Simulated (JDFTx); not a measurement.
# NbAs: geometry relaxation (part 2 of 3)

Continued. System: NbAs (I4₁md, 4 atoms in the cell). Method: Kohn-Sham DFT of a periodic cell, PBE, PseudoDojo-SR-PBE-0.5-stringent, no spin polarisation (JDFTx 1.7.0 (patched build)); cutoff 1414.99 eV, 3×3×3 k-mesh, fermi-dirac of 0.05 eV. The structure derives from an entry of the Crystallography Open Database. The settings are looser than a standard set-up, so the numbers are not reference values.

Geometry of the input (Å; fractional positions):
```
-1.7259  1.7259  5.8400
1.7259  -1.7259  5.8400
1.7259  1.7259  -5.8400
Nb 0.5000  0.0000  0.5000
Nb 0.7500  0.7500  0.0000
As 0.9160  0.4160  0.5000
As 0.1660  0.1660  0.0000
```

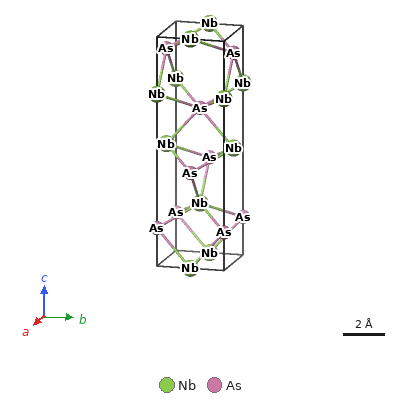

Fig. 1: The starting structure (ball-and-stick view of the cell 2 times as large as that of the calculation, set on its symmetry axes, seen slightly off an axis). An atom can appear more than once, as a periodic image.

**Output, continued**
```
-------- Electronic minimization -----------
Will mix electronic density at each iteration.
	FillingsUpdate:  mu: +0.628310319  nElectrons: 72.000000
	FillingsUpdate:  mu: +0.618833345  nElectrons: 72.000000
SCF: Cycle:  0   F: -720.303420452145815   dF: -5.406e-04   |Residual|: 3.806e-03   |deigs|: 1.520e-04
	FillingsUpdate:  mu: +0.619137068  nElectrons: 72.000000
SCF: Cycle:  1   F: -720.303442614784217   dF: -2.216e-05   |Residual|: 1.388e-03   |deigs|: 3.795e-04
	FillingsUpdate:  mu: +0.619144028  nElectrons: 72.000000
SCF: Cycle:  2   F: -720.303444947985440   dF: -2.333e-06   |Residual|: 4.489e-04   |deigs|: 1.368e-04
	FillingsUpdate:  mu: +0.619134135  nElectrons: 72.000000
SCF: Cycle:  3   F: -720.303445236060497   dF: -2.881e-07   |Residual|: 1.624e-04   |deigs|: 3.025e-05
	FillingsUpdate:  mu: +0.619129215  nElectrons: 72.000000
SCF: Cycle:  4   F: -720.303445300645421   dF: -6.458e-08   |Residual|: 4.303e-05   |deigs|: 6.051e-06
	FillingsUpdate:  mu: +0.619127374  nElectrons: 72.000000
SCF: Cycle:  5   F: -720.303445320627361   dF: -1.998e-08   |Residual|: 1.894e-05   |deigs|: 8.141e-06
	FillingsUpdate:  mu: +0.619124892  nElectrons: 72.000000
SCF: Cycle:  6   F: -720.303445326990982   dF: -6.364e-09   |Residual|: 7.685e-06   |deigs|: 3.179e-06
	FillingsUpdate:  mu: +0.619124963  nElectrons: 72.000000
SCF: Cycle:  7   F: -720.303445329201395   dF: -2.210e-09   |Residual|: 4.404e-06   |deigs|: 3.917e-07
	FillingsUpdate:  mu: +0.619124284  nElectrons: 72.000000
SCF: Cycle:  8   F: -720.303445329989472   dF: -7.881e-10   |Residual|: 1.755e-06   |deigs|: 7.357e-07
	FillingsUpdate:  mu: +0.619124359  nElectrons: 72.000000
SCF: Cycle:  9   F: -720.303445330269710   dF: -2.802e-10   |Residual|: 1.394e-06   |deigs|: 1.297e-07
SCF: Converged (|Delta E|<1.000000e-09 for 2 iters).

Setting wave functions to eigenvectors of Hamiltonian
# Lattice vectors:
R =
[     -3.27644      3.27644      3.27644  ]
[      3.27644     -3.27644      3.27644  ]
[      11.1083      11.1083     -11.1083  ]
unit cell volume = 476.995

# Strain tensor in Cartesian coordinates:
[   0.00461686            0            0  ]
[            0   0.00461686            0  ]
[            0            0   0.00655495  ]

# Stress tensor in Cartesian coordinates [Eh/a0^3]:
[ -4.13918e-05            0            0  ]
[            0 -4.13918e-05            0  ]
[            0            0 -6.56279e-05  ]

# Ionic positions in cartesian coordinates:
ion Nb   0.000000000000000   3.276441188387538  -0.019083998424727 1
ion Nb   0.000000000000000  -0.000000000000001  16.643427532284321 1
ion As   0.000000000000000   3.276441188387538   9.261223727448350 1
ion As  -0.000000000000000  -0.000000000000000   3.707053217211999 1

# Forces in Cartesian coordinates:
force Nb  -0.000000000000000  -0.000000000000000  -0.000846907387339 1
force Nb   0.000000000000000  -0.000000000000000  -0.000846907387339 1
force As   0.000000000000000   0.000000000000000   0.000869008764300 1
force As  -0.000000000000000   0.000000000000000   0.000869008764300 1

# Energy components:
   Eewald =     -390.7629638298966483
       EH =      256.4151627564767182
     Eloc =     -688.8562124748517590
      Enl =     -139.4875853924222611
      Exc =      -81.5520261020212445
 Exc_core =       14.8728369034935302
       KE =      309.0676513844909437
-------------------------------------
     Etot =     -720.3031367547305308
       TS =        0.0003085755391873
-------------------------------------
        F =     -720.3034453302697102

LatticeMinimize: Iter:   2  F: -720.303445330269710  |grad|_K:  5.663e-03  alpha:  1.000e+00  linmin: -3.058e-01

#--- Lowdin population analysis ---
# oxidation-state Nb +0.139 +0.139
# oxidation-state As -0.044 -0.044

-------- Electronic minimization -----------
Will mix electronic density at each iteration.
	FillingsUpdate:  mu: +0.619124359  nElectrons: 72.000000
	FillingsUpdate:  mu: +0.614657551  nElectrons: 72.000000
SCF: Cycle:  0   F: -720.303544637544519   dF: -8.551e-05   |Residual|: 1.406e-03   |deigs|: 2.773e-05
	FillingsUpdate:  mu: +0.614813434  nElectrons: 72.000000
SCF: Cycle:  1   F: -720.303548163164237   dF: -3.526e-06   |Residual|: 4.661e-04   |deigs|: 1.878e-04
	FillingsUpdate:  mu: +0.614816466  nElectrons: 72.000000
SCF: Cycle:  2   F: -720.303548354768395   dF: -1.916e-07   |Residual|: 1.736e-04   |deigs|: 5.909e-05
	FillingsUpdate:  mu: +0.614814468  nElectrons: 72.000000
SCF: Cycle:  3   F: -720.303548389810771   dF: -3.504e-08   |Residual|: 5.157e-05   |deigs|: 2.369e-05
	FillingsUpdate:  mu: +0.614812412  nElectrons: 72.000000
SCF: Cycle:  4   F: -720.303548397062059   dF: -7.251e-09   |Residual|: 1.445e-05   |deigs|: 4.219e-06
	FillingsUpdate:  mu: +0.614811422  nElectrons: 72.000000
SCF: Cycle:  5   F: -720.303548399204146   dF: -2.142e-09   |Residual|: 7.094e-06   |deigs|: 2.921e-06
	FillingsUpdate:  mu: +0.614810543  nElectrons: 72.000000
SCF: Cycle:  6   F: -720.303548400030650   dF: -8.265e-10   |Residual|: 3.536e-06   |deigs|: 1.072e-06
	FillingsUpdate:  mu: +0.614809946  nElectrons: 72.000000
SCF: Cycle:  7   F: -720.303548400226987   dF: -1.963e-10   |Residual|: 1.646e-06   |deigs|: 7.080e-07
SCF: Converged (|Delta E|<1.000000e-09 for 2 iters).

Setting wave functions to eigenvectors of Hamiltonian
# Lattice vectors:
R =
[     -3.28185      3.28185      3.28185  ]
[      3.28185     -3.28185      3.28185  ]
[      11.1375      11.1375     -11.1375  ]
unit cell volume = 479.828

# Strain tensor in Cartesian coordinates:
[   0.00627587            0            0  ]
[            0   0.00627587            0  ]
[            0            0   0.00919642  ]

# Stress tensor in Cartesian coordinates [Eh/a0^3]:
[ -9.42191e-06            0            0  ]
[            0 -9.42191e-06            0  ]
[            0            0 -2.78417e-05  ]

# Ionic positions in cartesian coordinates:
ion Nb   0.000000000000000   3.281851847972394  -0.021418937026551 1
ion Nb   0.000000000000000  -0.000000000000001  16.684819511364690 1
ion As   0.000000000000000   3.281851847972394   9.287812529724537 1
ion As   0.000000000000000  -0.000000000000000   3.719066380260790 1

# Forces in Cartesian coordinates:
force Nb  -0.000000000000000   0.000000000000000  -0.000150646182355 1
force Nb   0.000000000000000   0.000000000000000  -0.000150646182355 1
force As  -0.000000000000000  -0.000000000000000   0.000172736541482 1
force As   0.000000000000000   0.000000000000000   0.000172736541482 1

# Energy components:
   Eewald =     -389.9884922245039434
       EH =      256.8806801710055652
     Eloc =     -690.0763880660661016
      Enl =     -139.4880150655528155
      Exc =      -81.5409695065329032
 Exc_core =       14.8728367524006053
       KE =      309.0371064968447286
-------------------------------------
     Etot =     -720.3032414424048966
       TS =        0.0003069578220865
-------------------------------------
        F =     -720.3035484002269868

LatticeMinimize: Iter:   3  F: -720.303548400226987  |grad|_K:  1.933e-03  alpha:  1.000e+00  linmin: -6.037e-01

#--- Lowdin population analysis ---
# oxidation-state Nb +0.144 +0.144
# oxidation-state As -0.049 -0.049

-------- Electronic minimization -----------
Will mix electronic density at each iteration.
	FillingsUpdate:  mu: +0.614809946  nElectrons: 72.000000
	FillingsUpdate:  mu: +0.613111992  nElectrons: 72.000000
SCF: Cycle:  0   F: -720.303563039527376   dF: -1.446e-05   |Residual|: 5.292e-04   |deigs|: 4.543e-06
	FillingsUpdate:  mu: +0.613167944  nElectrons: 72.000000
SCF: Cycle:  1   F: -720.303563554624247   dF: -5.151e-07   |Residual|: 1.908e-04   |deigs|: 6.440e-05
	FillingsUpdate:  mu: +0.613171117  nElectrons: 72.000000
SCF: Cycle:  2   F: -720.303563592478213   dF: -3.785e-08   |Residual|: 6.990e-05   |deigs|: 2.448e-05
	FillingsUpdate:  mu: +0.613170775  nElectrons: 72.000000
SCF: Cycle:  3   F: -720.303563599261224   dF: -6.783e-09   |Residual|: 1.979e-05   |deigs|: 9.023e-06
	FillingsUpdate:  mu: +0.613170037  nElectrons: 72.000000
SCF: Cycle:  4   F: -720.303563600706411   dF: -1.445e-09   |Residual|: 6.229e-06   |deigs|: 1.802e-06
	FillingsUpdate:  mu: +0.613169714  nElectrons: 72.000000
SCF: Cycle:  5   F: -720.303563601174460   dF: -4.680e-10   |Residual|: 3.181e-06   |deigs|: 1.143e-06
	FillingsUpdate:  mu: +0.613169266  nElectrons: 72.000000
SCF: Cycle:  6   F: -720.303563601310088   dF: -1.356e-10   |Residual|: 1.407e-06   |deigs|: 5.403e-07
SCF: Converged (|Delta E|<1.000000e-09 for 2 iters).

Setting wave functions to eigenvectors of Hamiltonian
# Lattice vectors:
R =
[     -3.28327      3.28327      3.28327  ]
[      3.28327     -3.28327      3.28327  ]
[      11.1533      11.1533     -11.1533  ]
unit cell volume = 480.923

# Strain tensor in Cartesian coordinates:
[   0.00671121            0            0  ]
[            0   0.00671121            0  ]
[            0            0     0.010626  ]

# Stress tensor in Cartesian coordinates [Eh/a0^3]:
[  1.31706e-06            0            0  ]
[            0  1.31706e-06            0  ]
[            0            0 -1.18353e-05  ]

# Ionic positions in cartesian coordinates:
ion Nb   0.000000000000000   3.283271665997480  -0.021845229518692 1
ion Nb   0.000000000000000  -0.000000000000001  16.708058294504937 1
ion As   0.000000000000000   3.283271665997480   9.301365050834097 1
ion As  -0.000000000000000  -0.000000000000000   3.724730542826219 1

# Forces in Cartesian coordinates:
force Nb   0.000000000000000   0.000000000000000   0.000084010465577 1
force Nb   0.000000000000000   0.000000000000000   0.000084010465577 1
force As  -0.000000000000000  -0.000000000000000  -0.000055171755515 1
force As  -0.000000000000000  -0.000000000000000  -0.000055171755515 1

# Energy components:
   Eewald =     -389.6857909986192112
       EH =      257.0646353092965342
     Eloc =     -690.5556797831793574
      Enl =     -139.4882037148864526
      Exc =      -81.5368291067318580
 Exc_core =       14.8728367344499510
       KE =      309.0257716092640976
-------------------------------------
     Etot =     -720.3032599504064137
       TS =        0.0003036509036324
-------------------------------------
        F =     -720.3035636013100884

LatticeMinimize: Iter:   4  F: -720.303563601310088  |grad|_K:  7.543e-04  alpha:  1.000e+00  linmin: -7.410e-01

#--- Lowdin population analysis ---
# oxidation-state Nb +0.146 +0.146
# oxidation-state As -0.051 -0.051

-------- Electronic minimization -----------
Will mix electronic density at each iteration.
	FillingsUpdate:  mu: +0.613169266  nElectrons: 72.000000
	FillingsUpdate:  mu: +0.612662743  nElectrons: 72.000000
SCF: Cycle:  0   F: -720.303566892226513   dF: -2.966e-06   |Residual|: 1.964e-04   |deigs|: 8.083e-07
	FillingsUpdate:  mu: +0.612676232  nElectrons: 72.000000
SCF: Cycle:  1   F: -720.303566975295553   dF: -8.307e-08   |Residual|: 8.912e-05   |deigs|: 1.546e-05
	FillingsUpdate:  mu: +0.612679051  nElectrons: 72.000000
SCF: Cycle:  2   F: -720.303566989451610   dF: -1.416e-08   |Residual|: 2.338e-05   |deigs|: 1.086e-05
	FillingsUpdate:  mu: +0.612678965  nElectrons: 72.000000
SCF: Cycle:  3   F: -720.303566991791172   dF: -2.340e-09   |Residual|: 9.204e-06   |deigs|: 1.161e-06
	FillingsUpdate:  mu: +0.612678625  nElectrons: 72.000000
SCF: Cycle:  4   F: -720.303566992465903   dF: -6.747e-10   |Residual|: 2.986e-06   |deigs|: 5.798e-07
	FillingsUpdate:  mu: +0.612678558  nElectrons: 72.000000
SCF: Cycle:  5   F: -720.303566992703054   dF: -2.372e-10   |Residual|: 1.607e-06   |deigs|: 3.813e-07
SCF: Converged (|Delta E|<1.000000e-09 for 2 iters).

Setting wave functions to eigenvectors of Hamiltonian
# Lattice vectors:
R =
[     -3.28314      3.28314      3.28314  ]
[      3.28314     -3.28314      3.28314  ]
[       11.162       11.162      -11.162  ]
unit cell volume = 481.261

# Strain tensor in Cartesian coordinates:
[   0.00667172            0            0  ]
[            0   0.00667172            0  ]
[            0            0    0.0114142  ]

# Stress tensor in Cartesian coordinates [Eh/a0^3]:
[  3.40513e-06            0            0  ]
[            0  3.40513e-06            0  ]
[            0            0 -5.36115e-06  ]

# Ionic positions in cartesian coordinates:
ion Nb   0.000000000000000   3.283142879476654  -0.021649001665804 1
ion Nb   0.000000000000000  -0.000000000000000  16.721301743414802 1
ion As  -0.000000000000000   3.283142879476654   9.308405681594136 1
ion As  -0.000000000000000  -0.000000000000000   3.727422099900600 1

# Forces in Cartesian coordinates:
force Nb  -0.000000000000000   0.000000000000000   0.000151980772431 1
force Nb  -0.000000000000000  -0.000000000000000   0.000151980772431 1
force As   0.000000000000000   0.000000000000000  -0.000122888244265 1
force As   0.000000000000000   0.000000000000000  -0.000122888244265 1

# Energy components:
   Eewald =     -389.5888668528663175
       EH =      257.1250117999080089
     Eloc =     -690.7109059989408024
      Enl =     -139.4882791946359646
      Exc =      -81.5356396255821494
 Exc_core =       14.8728367593983890
       KE =      309.0225765169653300
-------------------------------------
     Etot =     -720.3032665957537120
       TS =        0.0003003969493576
-------------------------------------
        F =     -720.3035669927030540

LatticeMinimize: Iter:   5  F: -720.303566992703054  |grad|_K:  5.241e-04  alpha:  1.000e+00  linmin: -7.288e-01

#--- Lowdin population analysis ---
# oxidation-state Nb +0.146 +0.146
# oxidation-state As -0.051 -0.051

-------- Electronic minimization -----------
Will mix electronic density at each iteration.
	FillingsUpdate:  mu: +0.612678558  nElectrons: 72.000000
	FillingsUpdate:  mu: +0.612380902  nElectrons: 72.000000
SCF: Cycle:  0   F: -720.303568716102177   dF: -2.751e-06   |Residual|: 1.728e-04   |deigs|: 7.038e-07
	FillingsUpdate:  mu: +0.612387515  nElectrons: 72.000000
SCF: Cycle:  1   F: -720.303568787263316   dF: -7.116e-08   |Residual|: 8.416e-05   |deigs|: 1.044e-05
	FillingsUpdate:  mu: +0.612389843  nElectrons: 72.000000
SCF: Cycle:  2   F: -720.303568802114910   dF: -1.485e-08   |Residual|: 1.807e-05   |deigs|: 9.941e-06
	FillingsUpdate:  mu: +0.612389919  nElectrons: 72.000000
SCF: Cycle:  3   F: -720.303568804928545   dF: -2.814e-09   |Residual|: 9.519e-06   |deigs|: 4.317e-07
	FillingsUpdate:  mu: +0.612389580  nElectrons: 72.000000
SCF: Cycle:  4   F: -720.303568805790064   dF: -8.615e-10   |Residual|: 2.862e-06   |deigs|: 7.478e-07
	FillingsUpdate:  mu: +0.612389578  nElectrons: 72.000000
SCF: Cycle:  5   F: -720.303568806070075   dF: -2.800e-10   |Residual|: 1.431e-06   |deigs|: 2.012e-07
SCF: Converged (|Delta E|<1.000000e-09 for 2 iters).

Setting wave functions to eigenvectors of Hamiltonian
# Lattice vectors:
R =
[     -3.28264      3.28264      3.28264  ]
[      3.28264     -3.28264      3.28264  ]
[      11.1702      11.1702     -11.1702  ]
unit cell volume = 481.468

# Strain tensor in Cartesian coordinates:
[   0.00651698            0            0  ]
[            0   0.00651698            0  ]
[            0            0    0.0121611  ]

# Stress tensor in Cartesian coordinates [Eh/a0^3]:
[  3.83634e-06            0            0  ]
[            0  3.83634e-06            0  ]
[            0            0 -2.94972e-07  ]
```

Timing: the PBE cell relaxation behind this (4 atoms in its input) took 8.6 min of wall time on one thread of Intel Xeon 6975P-C (Granite Rapids). Launch command: `jdftx -c 1 -i NbAs.in -o NbAs.out`. The host was shared, so the time is rough.
